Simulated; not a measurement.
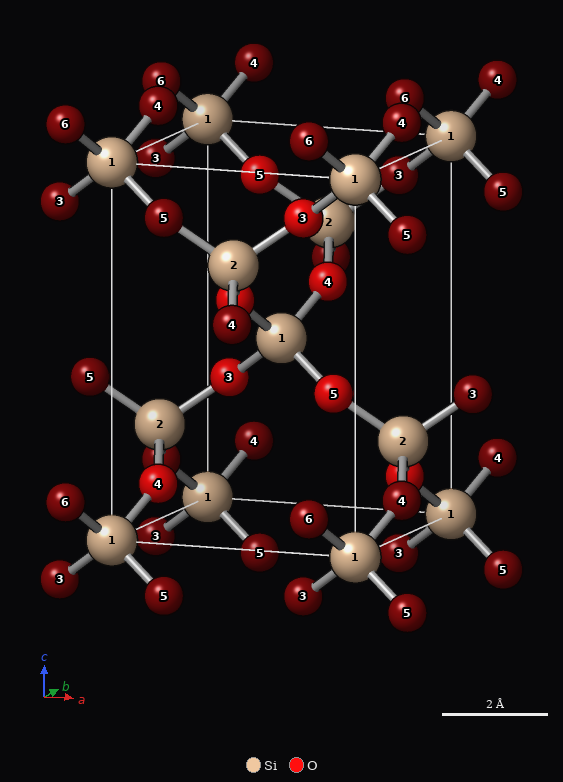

**Figure 1.** The input geometry (ball-and-stick view of the cell 2 times as large as that of the calculation, set on its symmetry axes, seen slightly off an axis; neighbours outside the cell are drawn fainter; atoms are numbered from 1 in the order of the input). An atom can appear more than once, as a periodic image.

Geometry relaxation of SiO2

The run: geometry relaxation of SiO2 (I-42d, 6 atoms in the cell). Method and program: DFT PBE, scalar-relativistic, plane waves, PAW, no spin polarisation.

The structure derives from an entry of the Crystallography Open Database. Figures and captions count atoms from 1; the log counts them from 0 in places.

### Output
```
Engine: dft, x86_64-unknown-linux-gnu
Pseudopotentials: kind: paw
Pseudopotential: Si, paw, valence charge 4, recommended cutoff 420 eV (normal), Si.paw
Pseudopotential: O, paw, valence charge 6, recommended cutoff 420 eV (normal), O.paw
Functional definition: PBE
  parameter kappa = 0.804
  parameter beta = 0.06672455060314922
  exchange = pbe_x(kappa = kappa, mu = beta*pi^2/3)
  correlation = pbe_c(beta = beta)
Crystal: 6 atoms, lattice volume = 93.224 Å³
Basis set: ecut = 420 eV, 1849 PW (Γ), exchange–correlation on 72×72×72 points (8 copies of the dense FFT grid, shifted against one another)
Bands: 22, of which v1, the nominal top of the filled ones, is band 16 counted from 1 (15 counted from 0)
Symmetry: 8 space group operations
Space group: I-42d (ITA 122), of the structure as read, at distance tolerance 4.5e-5 Å
k-points: 30 of 216 (time reversal used)
Non-local potential: Si, projectors of the file, l = 0: 2, l = 1: 2, l = 2: 2
Non-local potential: O, projectors of the file, l = 0: 2, l = 1: 2, l = 2: 1
PAW form: soft (Blöchl's): semilocal exchange-correlation on the pseudo side does not see the compensation charge
PAW one-centre angular grid: Si, 110 points (default); XC on 64 Gauss nodes
PAW one-centre angular grid: O, 110 points (default); XC on 64 Gauss nodes
Initial density: superposition of atomic densities (neutral atoms: chi_scale 0, normalization atom), corrected by the library's trained network
Initial wavefunctions: pseudopotential atomic-orbital guess
Functional: x = pbe(κ = 0.804, μ = 0.2195149727645171), c = pbe(β = 0.06672455060314922)
SCF iter   1: F=—  HF=-3548.206329 eV  |F-HF|=—  |Δ(HF+E_count)|=         —  Δρ=9.04e-4  dr2=1.75e-4  ethr=1.77e-3  ⟨swp⟩=7.1  Hψ=3939  notcnv=0
preconditioner: auto → none  [insulator: Δε(μ)=5.730 eV  Ē_g=16.431 eV  σ=0.020 eV  W_gap=1.00  n_scr=14 (ndim 8)  ℏωp=21.8 eV  f_vac=0.265  D(μ)=0.00/eV (n_scr^D=0)  ε∞_Penn≈2.8]
SCF iter   2: F=—  HF=-3548.208949 eV  |F-HF|=—  |Δ(HF+E_count)|=   2.62e-3  Δρ=4.82e-4  dr2=7.69e-5  ethr=5.48e-7  ⟨swp⟩=3.0  Hψ=1775  notcnv=0  defer=45
SCF iter   3: F=—  HF=-3548.209438 eV  |F-HF|=—  |Δ(HF+E_count)|=   4.90e-4  Δρ=1.92e-4  dr2=1.74e-5  ethr=2.40e-7  ⟨swp⟩=2.1  Hψ=1109  notcnv=0  defer=45
SCF iter   4: F=—  HF=-3548.209476 eV  |F-HF|=—  |Δ(HF+E_count)|=   3.71e-5  Δρ=7.57e-5  dr2=3.21e-6  ethr=5.44e-8  ⟨swp⟩=2.0  Hψ=1092  notcnv=0  defer=45
SCF iter   5: F=—  HF=-3548.209476 eV  |F-HF|=—  |Δ(HF+E_count)|=   2.16e-7  Δρ=2.71e-5  dr2=3.69e-7  ethr=1.00e-8  ⟨swp⟩=2.0  Hψ=975  notcnv=0  defer=45
SCF iter   6: F=-3548.209476 eV  HF=-3548.209476 eV  |F-HF|=4.76e-9  |Δ(HF+E_count)|=   3.96e-8  Δρ=5.68e-6  dr2=1.36e-8  ethr=3.13e-10  ⟨swp⟩=14.0  Hψ=4942  notcnv=0
SCF 1 converged in 6 iterations: F = -3548.209476 eV  dr2 = 1.36e-8
  greatest PAW one-centre occupation: 0.861 electrons in one spin orbital (limit 2), on the O atom at site 4 (counted from 0), in its partial waves of l = 0
relax step   1: F+E_penalty+E_count = -3548.20947577 eV  Δ(F+E_penalty+E_count) = +0.000e0 eV  max|allowed force component| = 4.987e-4 eV/Å  Δτ_max = 0.0000 Å  P = +0.012 GPa  Ω = 93.224 Å³  (6 SCF iters, dr2 threshold 1.00e-7 eV, accepted)
Initial density: handed on by an earlier stage of this run
Initial wavefunctions: pseudopotential atomic-orbital guess (no wavefunctions were taken with the density)
iter 1 solved again at ethr=2.31e-7 eV; its pass at ethr=3.10e-3 eV (dr2=7.39e-5 eV) is discarded
SCF iter   1: F=—  HF=-3548.209391 eV  |F-HF|=—  |Δ(HF+E_count)|=         —  Δρ=5.43e-6  dr2=1.08e-8  ethr=2.31e-7  ⟨swp⟩=3.0  Hψ=5974  notcnv=0
eigensolver tolerance schedule: the retry pair's looser diagonalisation over-reported the residual by 6868.75 of it (diagonalisation noise at 1.05 of the residual, at the tolerance the schedule requests for it); recorded, not acted on — ethr = c·dr2/N_el stays at c = 1.0e-1
preconditioner: auto → none  [insulator: Δε(μ)=5.734 eV  Ē_g=16.434 eV  σ=0.020 eV  W_gap=1.00  n_scr=14 (ndim 8)  ℏωp=21.8 eV  f_vac=0.263  D(μ)=0.00/eV (n_scr^D=0)  ε∞_Penn≈2.8]
SCF iter   2: F=—  HF=-3548.209476 eV  |F-HF|=—  |Δ(HF+E_count)|=   8.49e-5  Δρ=2.55e-6  dr2=2.50e-9  ethr=3.36e-11  ⟨swp⟩=3.0  Hψ=1484  notcnv=0
SCF iter   3: F=—  HF=-3548.209476 eV  |F-HF|=—  |Δ(HF+E_count)|=  4.77e-10  Δρ=1.22e-6  dr2=9.39e-10  ethr=7.81e-12  ⟨swp⟩=2.0  Hψ=1135  notcnv=0
SCF iter   4: F=-3548.209476 eV  HF=-3548.209476 eV  |F-HF|=1.55e-11  |Δ(HF+E_count)|=  2.79e-10  Δρ=2.27e-7  dr2=2.17e-11  ethr=1.00e-12  ⟨swp⟩=5.2  Hψ=3637  notcnv=0
SCF 2 converged in 4 iterations: F = -3548.209476 eV  dr2 = 2.17e-11
  greatest PAW one-centre occupation: 0.861 electrons in one spin orbital (limit 2), on the O atom at site 5 (counted from 0), in its partial waves of l = 0
relax step   2: F+E_penalty+E_count = -3548.20947577 eV  Δ(F+E_penalty+E_count) = -3.206e-9 eV  max|allowed force component| = 5.171e-4 eV/Å  Δτ_max = 0.0000 Å  P = +0.011 GPa  Ω = 93.224 Å³  stress off target by 2.52e-2 GPa  SCF on the basis re-selected at this cell (its energy is not comparable with the rows above)  (4 SCF iters)
```

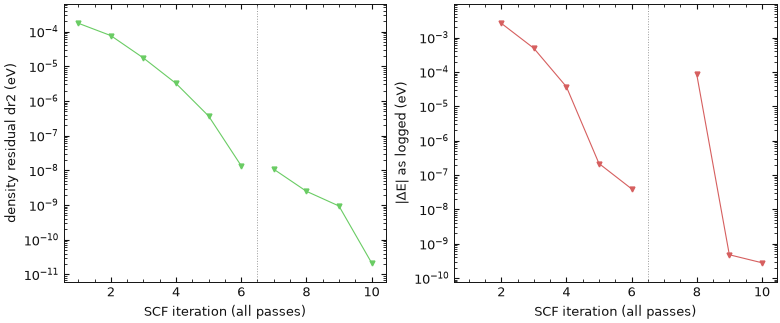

**Figure 2.** Convergence of the self-consistent field: density residual dr2 and size of the energy change against the SCF iteration. The dotted lines part the SCF passes of the relaxation: geometry steps, rejected trials and re-solves on a re-selected basis. The passes take 6 and 4 iterations.

```
basis re-selected at this cell: Δ(F+E_penalty+E_count) = -3.206e-9 eV, ΔP = -0.000 GPa vs the last step (what re-selecting the basis moved, of the pressure what is left beyond the Pulay correction that the steps carried, after the strain that the cell walked since its last selection, with what the two solves' SCF thresholds leave and, on support functions, any second-order correction that the steps lacked; it is no measure of the basis error at this ecutwfc). This SCF's stress stands 2.52e-2 GPa from its target on what of the cell is left free (relax.cell.stress_tol is 5.00e-2 GPa) and its largest allowed force component is 5.17e-4 eV/Å (relax.f_tol is 5.00e-3 eV/Å): within both
SCF converged after 4 iterations
Free energy (F): -3548.209476 eV
Harris-Foulkes:  -3548.209476 eV  (|F-HF|=1.55e-11)
Internal energy: -3548.209476 eV  (E = F + TS)
E sigma→0 (E₀):  -3548.209476 eV
Fermi energy:    3.393210 eV
--- Per-component energies (eV) ---
  E_band       = -196.199051
  E_kinetic    = 802.619321
  E_local      = -2382.681630  (includes V_loc(G=0)·N_el)
  E_nonlocal   = 239.669893
  E_hartree    = 885.103204
  E_xc         = -407.738499
  E_vxc        = -473.142846  (∫ρ·V_xc dr)
  E_paw        = -1662.205019  (= ΣΔE_a)
  E_vpaw       = -152.880409  (= ΣTr[D̂ρ^β])
  E_aug_tail   = 0.010376  (compensation charges beyond the density's cutoff)
  E_ewald      = -1022.987120
  E_smearing   = -0.000000  (= −TS)
  E_closure    = 0.000000  (closes the sum)
  Σ components = -3548.209476   (vs F -3548.209476, Δ=0.00e0)
--- Forces (eV/Å), atoms counted from 1 ---
  atom   1  Si     0.00000000    -0.00000000     0.00000000
  atom   2  Si     0.00000000     0.00000000     0.00000000
  atom   3  O     -0.00000000    -0.00051715     0.00000000
  atom   4  O     -0.00051715     0.00000000    -0.00000000
  atom   5  O     -0.00000000     0.00051715     0.00000000
  atom   6  O      0.00051715     0.00000000     0.00000000
  max |Σ_I F_I| component: 3.30e-17 eV/Å
--- Stress (GPa, compression-positive) ---
        0.025241       0.000000       0.000000
        0.000000       0.025241       0.000000
        0.000000       0.000000      -0.016405
  P = ⅓ Tr σ = 0.0114 GPa (0.114 kbar)
--- Band table (eV; the first three rows and the last of 30) ---
  k-point 0: bands = ["-18.5563", "-16.5549", "-16.5549", "-16.4994", "-8.6848", "-4.9392", "-4.9392", "-4.6912", "-1.9324", "-1.5286", "-1.0642", "-1.0642", "-1.0154", "-0.1303", "0.5263", "0.5263", "6.2601", "9.2653", "10.7547", "10.8156", "10.8156", "12.4274"]
  k-point 1: bands = ["-18.4484", "-16.7300", "-16.5602", "-16.5118", "-8.4020", "-5.1765", "-4.8103", "-4.5665", "-2.0020", "-1.4438", "-1.3615", "-1.1137", "-1.0755", "-0.0982", "0.4426", "0.4433", "6.8203", "9.5789", "10.1093", "10.6684", "11.5956", "12.0304"]
  k-point 2: bands = ["-18.1405", "-17.1639", "-16.5680", "-16.5398", "-7.6624", "-5.7967", "-4.5104", "-4.3624", "-2.1415", "-1.8120", "-1.4043", "-1.3871", "-0.8933", "-0.1412", "0.2502", "0.2774", "8.1375", "9.9550", "10.0053", "10.7105", "11.7373", "11.8419"]
  k-point 29: bands = ["-17.6709", "-17.6709", "-16.5848", "-16.5848", "-6.5434", "-6.5434", "-4.3901", "-4.3901", "-1.9042", "-1.9042", "-1.5307", "-1.5307", "-0.9043", "-0.9043", "0.1901", "0.1901", "9.2587", "9.2587", "10.7272", "10.7272", "11.8285", "11.8285"]
--- Relaxed structure (1 steps of the walk, 1 accepted, 1 SCFs on fresh bases) ---
  F+E_penalty+E_count = -3548.20947577 eV   max|allowed force component| = 5.171e-4 eV/Å   (the final SCF, on the basis selected at the relaxed cell)
  cell:  # Å, volume = 93.2239 Å³
    - [-2.5133692822, 2.5133692822, 3.6893906312]
    - [2.5133692822, -2.5133692822, 3.6893906312]
    - [2.5133692822, 2.5133692822, -3.6893906312]
  atoms:
    - { symbol: Si, position: [0.0, 0.0, 0.0] }
    - { symbol: Si, position: [0.75, 0.24999999999999994, 0.5] }
    - { symbol: O, position: [0.9670112636999999, 0.6249999999999998, 0.8420112637000001] }
    - { symbol: O, position: [0.37499999999999994, 0.21701126369999996, 0.3420112637] }
    - { symbol: O, position: [0.7829887362999999, 0.12500000000000006, 0.1579887363] }
    - { symbol: O, position: [0.8750000000000001, 0.03298873629999999, 0.6579887363000001] }
```

### Trajectory as extended XYZ (Å, eV, eV/Å), 2 frames, from step=1 to step=2
```
6
Lattice="-2.5134 2.5134 3.6894 2.5134 -2.5134 3.6894 2.5134 2.5134 -3.6894" Properties=species:S:1:pos:R:3:forces:R:3 step=1 energy=-3548.20948 pressure_GPa=0.01
Si    0.0000    0.0000    0.0000    0.0000   0.0000   0.0000
Si    0.0000    2.5134    1.8447    0.0000   0.0000   0.0000
O     1.2567    2.9759    2.7670    0.0000  -0.0005   0.0000
O     0.4625    1.2567    0.9223   -0.0005   0.0000   0.0000
O    -1.2567    2.0509    2.7670    0.0000   0.0005   0.0000
O    -0.4625    3.7701    0.9223    0.0005   0.0000   0.0000
6
Lattice="-2.5134 2.5134 3.6894 2.5134 -2.5134 3.6894 2.5134 2.5134 -3.6894" Properties=species:S:1:pos:R:3:forces:R:3 step=2 energy=-3548.20948 pressure_GPa=0.01
Si    0.0000    0.0000    0.0000    0.0000   0.0000   0.0000
Si    0.0000    2.5134    1.8447    0.0000   0.0000   0.0000
O     1.2567    2.9759    2.7670    0.0000  -0.0005   0.0000
O     0.4625    1.2567    0.9223   -0.0005   0.0000   0.0000
O    -1.2567    2.0509    2.7670    0.0000   0.0005   0.0000
O    -0.4625    3.7701    0.9223    0.0005   0.0000   0.0000
```

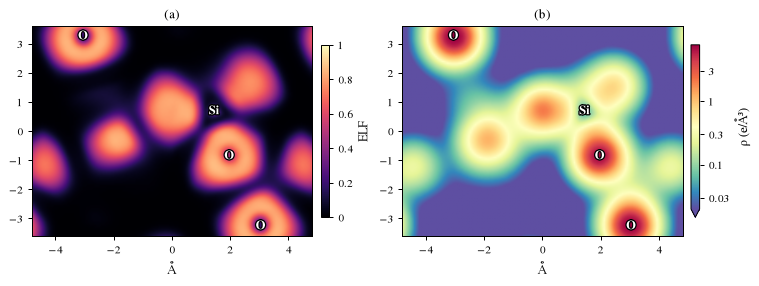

**Figure 3.** (a) electron localisation function; (b) valence charge density (pseudo) on the (111) plane of the conventional cell. Si–O (1.63 Å): ρ is about 1.2 e/Å³ halfway; the ELF peaks at about 0.85 between the atoms (a shared but strongly polarised pair). The density dies away to nearly zero in the voids. The plotted fields are those of the smooth pseudo-waves, so they aren't physical inside the PAW spheres.

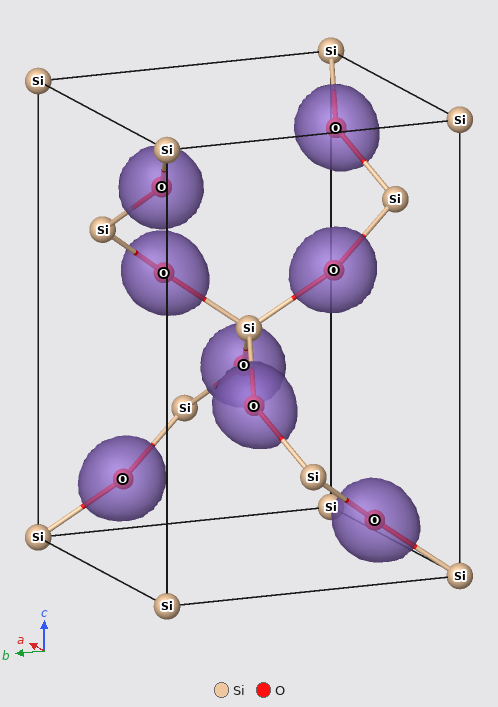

**Figure 4.** Isosurface of the valence electron density at 1.5 e/Å³ (purple), seen at an oblique angle. Sticks mark near contacts. The outline is the cell set on symmetry axes. At this value the density breaks into separate islands; it holds about 50 % of the electrons treated as valence. It is pinched off along the Si–O (1.63 Å) contacts. On the grid the lowest density along these lines, outside the cores, is 1 e/Å³ (Si–O, 1.63 Å).

This output came from the following input.

### Input file
```yaml
crystal:
  lattice:
    - [-2.5133692822, 2.5133692822, 3.6893906312]
    - [2.5133692822, -2.5133692822, 3.6893906312]
    - [2.5133692822, 2.5133692822, -3.6893906312]
  atoms:
    - { symbol: Si, position: [0.0, 0.0, 0.0] }
    - { symbol: Si, position: [0.75, 0.25, 0.5] }
    - { symbol: O, position: [0.9670112637, 0.625, 0.8420112637] }
    - { symbol: O, position: [0.375, 0.2170112637, 0.3420112637] }
    - { symbol: O, position: [0.7829887363, 0.125, 0.1579887363] }
    - { symbol: O, position: [0.875, 0.0329887363, 0.6579887363] }
basis:
  ecutwfc: 420
kpoints:
  mp_grid: { grid: [6, 6, 6] }
hamiltonian:
  xc: pbe
scf:
  occupations: { method: gaussian, width: 0.02 }
output:
  forces: true
  stress: true
  eigenvalues: true
  write_density: true
  write_potential: true
  elf: true
  volumetric_format: npy
relax:
  adjacent_minimum: "off"
  f_tol: 0.005
  max_steps: 80
  cell: { stress_tol: 0.05 }
```

Launched with:
```bash
dft run input.yaml --threads 4 --pin off --max-ram 10240MiB --backend cpu --events-out ev --progress --plain --runs-dir out
```

### Key numbers

- outcome: converged
- space group (tolerance 0.01 Å): I-42d (122)
- electrons treated: 32
- free energy: −3548.2095 eV
- Fermi energy: 3.393 eV
- gap on the k-point mesh: 5.73 eV
- pressure: 0.01 GPa
- final volume: 93.22 Å³
- largest force (length of the vector) at the end: 0.001 eV/Å
- final cell: a = 5.123 Å, b = 5.123 Å, c = 5.123 Å, α = 121.24°, β = 121.24°, γ = 87.87°
- hardware: 4 threads of AMD EPYC (Zen 5), 24 GiB of memory available, shared host
- wall time: 1.4 s (CPU time 4.9 s)
- peak memory: 0.45 GiB
